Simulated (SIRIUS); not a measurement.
# Pb (Im-3m) in SIRIUS: convergence with smearing width

Aim: find how far smearing width must go before the results for Pb settle, at PBE. This setting moves, with any that are tied to it; all else stays.

Everything below comes from runs of SIRIUS 7.10.0. Logs are shortened: lines on timing, memory, paths and dates and some standing lists are left out, and cuts for length are marked. The log counts tension as positive stress, the text compression.

## (1) The structure

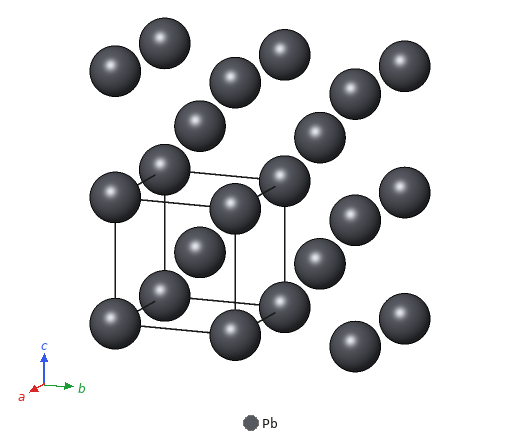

The structure, seen slightly off an axis (lead dark grey).

This isn't the form of Pb at room conditions, which is fcc.

## (2) With smearing width 0.4 eV

sirius.json

```json
{
  "control": {
    "processing_unit": "cpu",
    "verbosity": 2,
    "num_bands_to_print": 14,
    "print_forces": true,
    "print_stress": true
  },
  "parameters": {
    "electronic_structure_method": "pseudopotential",
    "xc_functionals": ["XC_GGA_X_PBE", "XC_GGA_C_PBE"],
    "gk_cutoff": 7.8,
    "pw_cutoff": 15.6,
    "ngridk": [9, 9, 9],
    "shiftk": [0, 0, 0],
    "smearing": "cold",
    "smearing_width": 0.0146997289,
    "num_bands": 14,
    "num_mag_dims": 0,
    "num_dft_iter": 100,
    "energy_tol": 1e-08,
    "density_tol": 1e-06
  },
  "iterative_solver": {
    "type": "davidson",
    "min_tolerance": 1e-10
  },
  "mixer": {
    "type": "anderson",
    "beta": 0.7,
    "max_history": 8
  },
  "settings": {
    "tol_ne": 1e-10
  },
  "unit_cell": {
    "lattice_vectors": [
      [-3.741014401058, 3.741014401058, 3.741014401058],
      [3.741014401058, -3.741014401058, 3.741014401058],
      [3.741014401058, 3.741014401058, -3.741014401058]
    ],
    "atom_coordinate_units": "lattice",
    "atom_types": ["Pb"],
    "atom_files": {
      "Pb": "Pb.json"
    },
    "atoms": {
      "Pb": [
        [0.0, 0.0, 0.0]
      ]
    }
  }
}
```

Potentials or basis: SG15 1.2 PBE (norm-conserving).

On the command line:

```
$ upf_to_json Pb_ONCV_PBE-1.2.upf
$ OMP_NUM_THREADS=1 sirius.scf --input=sirius.json --output=out.json --task=0
```

Log:

```text
[info] SIRIUS version : 7.10.0
[info] number of MPI ranks           : 1
[info] MPI grid                      : 1 1
[info] maximum number of OMP threads : 1
[fft] FFT context for density and potential
[fft] =====================================
[fft]   comm size                             : 1
[fft]   plane wave cutoff                     : 15.6
[fft]   grid size                             : 36 36 36   total : 46656
[fft]   grid limits                           : -17 18   -17 18   -17 18
[fft]   number of G-vectors within the cutoff : 6726
[fft]   local number of G-vectors             : 6726
[fft]   number of G-shells                    : 372
[fft] FFT context for coarse grid
[fft] =====================================
[fft]   comm size                             : 1
[fft]   plane wave cutoff                     : 15.6
[fft]   grid size                             : 36 36 36   total : 46656
[fft]   grid limits                           : -17 18   -17 18   -17 18
[fft]   number of G-vectors within the cutoff : 6726
[fft]   local number of G-vectors             : 6726
[fft]   number of G-shells                    : 372
[unit cell] lattice vectors
[unit cell]   a1 :      -3.7410144011      3.7410144011      3.7410144011
[unit cell]   a2 :       3.7410144011     -3.7410144011      3.7410144011
[unit cell]   a3 :       3.7410144011      3.7410144011     -3.7410144011
[unit cell] reciprocal lattice vectors
[unit cell]   b1 :      -0.0000000000      0.8397702646      0.8397702646
[unit cell]   b2 :       0.8397702646     -0.0000000000      0.8397702646
[unit cell]   b3 :       0.8397702646      0.8397702646     -0.0000000000
[unit cell] unit cell volume :       209.42481062 [a.u.^3]
[unit cell] 1/sqrt(omega)    :         0.06910125
[unit cell] MT volume        :         0.00000000 ( 0.00%)
[unit cell] IT volume        :       209.42481062 (100.00%)
[unit cell] number of atom types : 1
[unit cell] type id : 0 symbol : Pb mt_radius :   6.010000 num_atoms : 1
[unit cell] total number of atoms : 1
[... 377 lines left out ...]
[find] valence_eval_sum               :      -0.83359188
[find] <rho|V^{XC}>                   :      -9.11226450
[find] <rho|E^{XC}>                   :      -7.01165028
[find] <mag|B^{XC}>                   :       0.00000000
[find] <rho|V^{H}>                    :      20.09137135
[find] one-electron contribution      :     -11.81269873 (Ha),     -23.62539746 (Ry)
[find] hartree contribution           :      10.04568567
[find] xc contribution                :      -7.01165028
[find] ewald contribution             :     -47.66686784
[find] PAW contribution               :       0.00000000
[find] smearing (-TS)                 :      -0.00042658
[find] SCF correction                 :       0.00000033
[find] Total energy                   :     -56.44553084 (Ha),    -112.89106167 (Ry)
[find] Free energy (E-TS)             :     -56.44595741 (Ha),    -112.89191483 (Ry)
[find] band gap (eV)                  :       0.00000000
[find] Efermi                         :       0.44094599
[ground_state] === stress tensor components [kbar] ===
[ground_state] === stress_kin ===
[ground_state] -25828.529065   -0.000000    0.000000
[ground_state]    -0.000000-25828.529065    0.000000
[ground_state]     0.000000    0.000000-25828.529065
[ground_state] === stress_har ===
[ground_state] -4704.221957   -0.000000    0.000000
[ground_state]    -0.000000-4704.221957    0.000000
[ground_state]     0.000000    0.000000-4704.221957
[ground_state] === stress_ewald ===
[ground_state] 22321.575011    0.000000   -0.000000
[ground_state]     0.00000022321.575011   -0.000000
[ground_state]    -0.000000   -0.00000022321.575011
[ground_state] === stress_vloc ===
[ground_state] -13610.044128   -0.000000    0.000000
[ground_state]    -0.000000-13610.044128    0.000000
[ground_state]     0.000000    0.000000-13610.044128
[ground_state] === stress_xc ===
[ground_state]  3089.616242    0.000000   -0.000000
[ground_state]     0.000000 3089.616242   -0.000000
[ground_state]    -0.000000   -0.000000 3089.616242
[ground_state] === stress_nonloc ===
[ground_state] 18721.135905    0.000000   -0.000000
[ground_state]     0.00000018721.135905   -0.000000
[ground_state]    -0.000000   -0.00000018721.135905
[ground_state] === stress_us_nl ===
[ground_state] 18721.135905    0.000000   -0.000000
[ground_state]     0.00000018721.135905   -0.000000
[ground_state]    -0.000000   -0.00000018721.135905
[ground_state] === stress_total ===
[ground_state]   -10.467992   -0.000000    0.000000
[ground_state]    -0.000000  -10.467992    0.000000
[ground_state]     0.000000    0.000000  -10.467992
[ground_state] ==== total Forces in Ha/bohr =====
[ground_state] atom:    0, force:       0.0000000      0.0000000      0.0000000
[ground_state] ==== ultrasoft contribution from Qij =====
[ground_state] atom:    0, force:       0.0000000      0.0000000      0.0000000
[ground_state] ==== non-local contribution from Beta-projector =====
[ground_state] atom:    0, force:       0.0000000      0.0000000      0.0000000
[ground_state] ==== contribution from local potential =====
[ground_state] atom:    0, force:       0.0000000      0.0000000      0.0000000
[ground_state] ==== contribution from core density =====
[ground_state] atom:    0, force:       0.0000000      0.0000000      0.0000000
[ground_state] ==== Ewald forces from ions =====
[ground_state] atom:    0, force:       0.0000000      0.0000000      0.0000000
[~DFT_ground_state] local op. applied: 18848
[~DFT_ground_state] evp. work count: 5803.65
[~DFT_ground_state] number of iterative solver steps: 1729
```

Run time: 26 s. Hardware: 1 thread of Arm Neoverse V1, shared host; peak memory 0.18 GiB.

Results:

```yaml
Free_energy: -1535.9727 eV
Pressure: 1.0 GPa
Band_gap_on_the_k_mesh: none (metal or under the smearing width)
```

## (3) With smearing width 0.3 eV

sirius.json: that of step 2 with these lines changed.

```diff
@@ -16,3 +16,3 @@
     "smearing": "cold",
-    "smearing_width": 0.0146997289,
+    "smearing_width": 0.0110247967,
     "num_bands": 14,
```

Potentials or basis: SG15 1.2 PBE (norm-conserving).

On the command line:

```
$ upf_to_json Pb_ONCV_PBE-1.2.upf
$ OMP_NUM_THREADS=1 sirius.scf --input=sirius.json --output=out.json --task=0
```

Wall time 26 s (1 thread of Arm Neoverse V1, shared host); peak memory 0.18 GiB.

It converged, with:

* Free energy: -1535.9701 eV
* Pressure: 1.0 GPa
* Band gap on the k mesh: none (metal or under the smearing width)

## (4) With smearing width 0.2 eV

sirius.json: that of step 3 with these lines changed.

```diff
@@ -16,3 +16,3 @@
     "smearing": "cold",
-    "smearing_width": 0.0110247967,
+    "smearing_width": 0.0073498644,
     "num_bands": 14,
@@ -37,6 +37,7 @@
     "lattice_vectors": [
-      [-3.741014401058, 3.741014401058, 3.741014401058],
-      [3.741014401058, -3.741014401058, 3.741014401058],
-      [3.741014401058, 3.741014401058, -3.741014401058]
+      [-0.57735026919, 0.57735026919, 0.57735026919],
+      [0.57735026919, -0.57735026919, 0.57735026919],
+      [0.57735026919, 0.57735026919, -0.57735026919]
     ],
+    "lattice_vectors_scale": 6.4796270145,
     "atom_coordinate_units": "lattice",
```

On the command line:

```
$ upf_to_json Pb_ONCV_PBE-1.2.upf
$ OMP_NUM_THREADS=1 sirius.scf --input=sirius.json --output=out.json --task=0
```

Wall time 27 s (1 thread of Arm Neoverse V1, shared host); peak memory 0.18 GiB.

It converged, with:

* Free energy: -1535.9681 eV
* Pressure: 0.8 GPa
* Band gap on the k mesh: none (metal or under the smearing width)

## (5) With smearing width 0.136 eV

sirius.json: that of step 4 with these lines changed.

```diff
@@ -16,3 +16,3 @@
     "smearing": "cold",
-    "smearing_width": 0.0073498644,
+    "smearing_width": 0.0049979078,
     "num_bands": 14,
@@ -37,7 +37,6 @@
     "lattice_vectors": [
-      [-0.57735026919, 0.57735026919, 0.57735026919],
-      [0.57735026919, -0.57735026919, 0.57735026919],
-      [0.57735026919, 0.57735026919, -0.57735026919]
+      [-3.741014401058, 3.741014401058, 3.741014401058],
+      [3.741014401058, -3.741014401058, 3.741014401058],
+      [3.741014401058, 3.741014401058, -3.741014401058]
     ],
-    "lattice_vectors_scale": 6.4796270145,
     "atom_coordinate_units": "lattice",
```

On the command line:

```
$ upf_to_json Pb_ONCV_PBE-1.2.upf
$ OMP_NUM_THREADS=1 sirius.scf --input=sirius.json --output=out.json --task=0
```

Run time: 27 s. Hardware: 1 thread of Arm Neoverse V1, shared host; peak memory 0.18 GiB.

The run converged. Its results:

```
Free energy            : -1535.9677 eV
Pressure               : 0.7 GPa
Band gap on the k mesh : none (metal or under the smearing width)
```

## (6) With smearing width 0.1 eV

sirius.json: that of step 5 with these lines changed.

```diff
@@ -16,3 +16,3 @@
     "smearing": "cold",
-    "smearing_width": 0.0049979078,
+    "smearing_width": 0.0036749322,
     "num_bands": 14,
```

Potentials or basis: SG15 1.2 PBE (norm-conserving).

On the command line:

```
$ upf_to_json Pb_ONCV_PBE-1.2.upf
$ OMP_NUM_THREADS=1 sirius.scf --input=sirius.json --output=out.json --task=0
```

It took 27 s on 1 thread of Arm Neoverse V1, shared host; peak memory 0.18 GiB.

It converged, with:

```
Free energy            : -1535.9680 eV
Pressure               : 0.7 GPa
Band gap on the k mesh : none (metal or under the smearing width)
```

## (7) With smearing width 0.05 eV

sirius.json: that of step 6 with these lines changed.

```diff
@@ -16,3 +16,3 @@
     "smearing": "cold",
-    "smearing_width": 0.0036749322,
+    "smearing_width": 0.0018374661,
     "num_bands": 14,
```

On the command line:

```
$ upf_to_json Pb_ONCV_PBE-1.2.upf
$ OMP_NUM_THREADS=1 sirius.scf --input=sirius.json --output=out.json --task=0
```

Run time: 26 s. Hardware: 1 thread of Arm Neoverse V1, shared host; peak memory 0.18 GiB.

Results (log left out):

```yaml
Free_energy: -1535.9689 eV
Pressure: 0.7 GPa
Band_gap_on_the_k_mesh: none (metal or under the smearing width)
```

## (8) With smearing width 0.025 eV

sirius.json: that of step 7 with these lines changed.

```diff
@@ -16,3 +16,3 @@
     "smearing": "cold",
-    "smearing_width": 0.0018374661,
+    "smearing_width": 0.0009187331,
     "num_bands": 14,
@@ -37,6 +37,7 @@
     "lattice_vectors": [
-      [-3.741014401058, 3.741014401058, 3.741014401058],
-      [3.741014401058, -3.741014401058, 3.741014401058],
-      [3.741014401058, 3.741014401058, -3.741014401058]
+      [-0.57735026919, 0.57735026919, 0.57735026919],
+      [0.57735026919, -0.57735026919, 0.57735026919],
+      [0.57735026919, 0.57735026919, -0.57735026919]
     ],
+    "lattice_vectors_scale": 6.4796270145,
     "atom_coordinate_units": "lattice",
```

On the command line:

```
$ upf_to_json Pb_ONCV_PBE-1.2.upf
$ OMP_NUM_THREADS=1 sirius.scf --input=sirius.json --output=out.json --task=0
```

Run time: 27 s. Hardware: 1 thread of Arm Neoverse V1, shared host; peak memory 0.18 GiB.

It converged, with:

- Free energy: -1535.9689 eV
- Pressure: 0.7 GPa
- Band gap on the k mesh: none (metal or under the smearing width)

## (9) With smearing width 0.01 eV

sirius.json: that of step 8 with these lines changed.

```diff
@@ -16,3 +16,3 @@
     "smearing": "cold",
-    "smearing_width": 0.0009187331,
+    "smearing_width": 0.0003674932,
     "num_bands": 14,
@@ -37,7 +37,6 @@
     "lattice_vectors": [
-      [-0.57735026919, 0.57735026919, 0.57735026919],
-      [0.57735026919, -0.57735026919, 0.57735026919],
-      [0.57735026919, 0.57735026919, -0.57735026919]
+      [-3.741014401058, 3.741014401058, 3.741014401058],
+      [3.741014401058, -3.741014401058, 3.741014401058],
+      [3.741014401058, 3.741014401058, -3.741014401058]
     ],
-    "lattice_vectors_scale": 6.4796270145,
     "atom_coordinate_units": "lattice",
```

Potentials or basis: SG15 1.2 PBE (norm-conserving).

On the command line:

```
$ upf_to_json Pb_ONCV_PBE-1.2.upf
$ OMP_NUM_THREADS=1 sirius.scf --input=sirius.json --output=out.json --task=0
```

It took 27 s on 1 thread of Arm Neoverse V1, shared host; peak memory 0.18 GiB.

It converged, with:

| Quantity | Value |
| --- | --- |
| Free energy | -1535.9688 eV |
| Pressure | 0.7 GPa |
| Band gap on the k mesh | none (metal or under the smearing width) |

## (10) The series at a glance

```tsv
smearing width	energy less the tightest run (meV/atom)	pressure (GPa)	SCF cycles	CPU time (s)	peak memory (GiB)
0.4 eV	-3.94	1.05	16	26	0.18
0.3 eV	-1.34	0.96	16	26	0.18
0.2 eV	0.67	0.85	17	27	0.18
0.136 eV	1.10	0.75	17	27	0.18
0.1 eV	0.80	0.69	17	27	0.18
0.05 eV	-0.13	0.70	16	26	0.18
0.025 eV	-0.05	0.70	17	27	0.18
0.01 eV	0.00	0.70	17	27	0.18
```

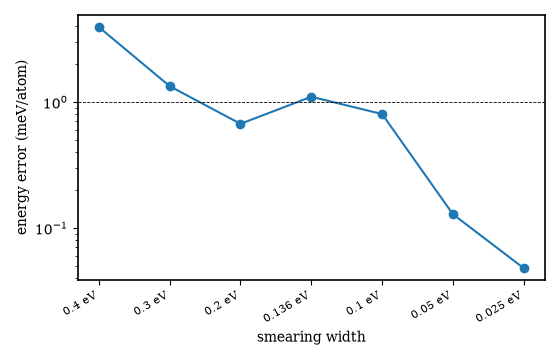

Size of the energy error against the tightest run, which is left out; errors under 0.01 meV/atom are drawn at 0.01, and the dashed line marks 1 meV/atom.

Against the tightest run, the energy stays within 1 meV/atom from 0.1 eV on; the pressure stays within 0.1 GPa from 0.136 eV on. Narrower smearing needs a denser k mesh, so at a fixed mesh the narrowest width isn't the most accurate. The tightest run that finished is the yardstick and may itself not be fully converged.
